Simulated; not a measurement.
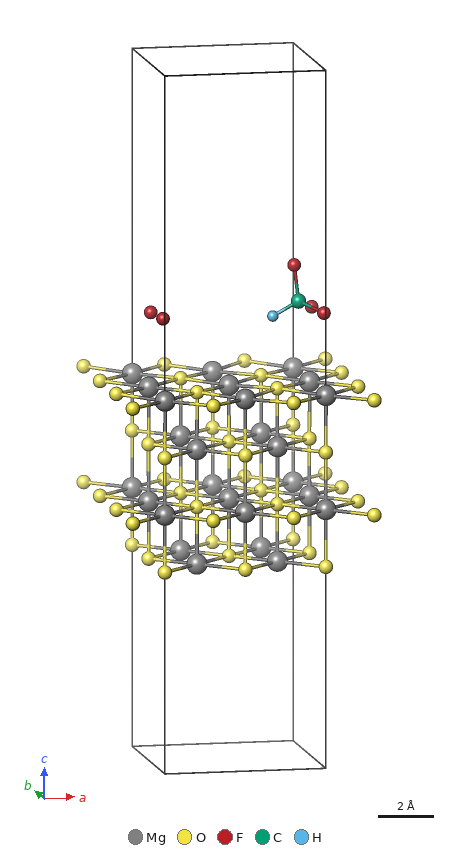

Ball-and-stick drawing of the structure, looking from the side at a slight tilt. Atoms at the boundary of the simulation cell (the box) are drawn once for each face, edge or corner they touch. Some atoms of the next cells are drawn as well.

Mg16HCO16F3, a = 6.02 Å, b = 6.02 Å, c = 25.95 Å, α = 90.00°, β = 90.00°, γ = 90.00°.

Computational set-up: DFT PBE, scalar-relativistic, plane waves, PAW, 420 eV cutoff, the zone sampled with 3×3×1 points, Gaussian smearing of 0.05 eV, no spin polarisation.

How large a gap does the method give, if there is one?

An insulator at this level, with a gap of 3.32 eV on the k-mesh (the true edges may lie between mesh points, so the gap can be somewhat smaller).

The structure was taken from a measured structure from the Crystallography Open Database, from which, or from its relaxed cell, a slab was cut and an adsorbate added. Earlier steps of the study, as a rule a relaxation of our own, may have changed the cell and positions, so they can lie some per cent off the listed ones. The program was used for an electronic-structure calculation on it.

The PBE single point behind this (37 atoms in its input) needed 30 s on 4 threads of Intel Xeon Platinum 8259CL (Skylake/Cascade Lake), with a peak memory of 3.3 GiB. Command: `dft run input.yaml --threads 4 --pin off --max-ram 10240MiB --backend cpu --events-out ev --progress --plain --runs-dir out`. The host was shared, so the time is rough. The program was a development build.
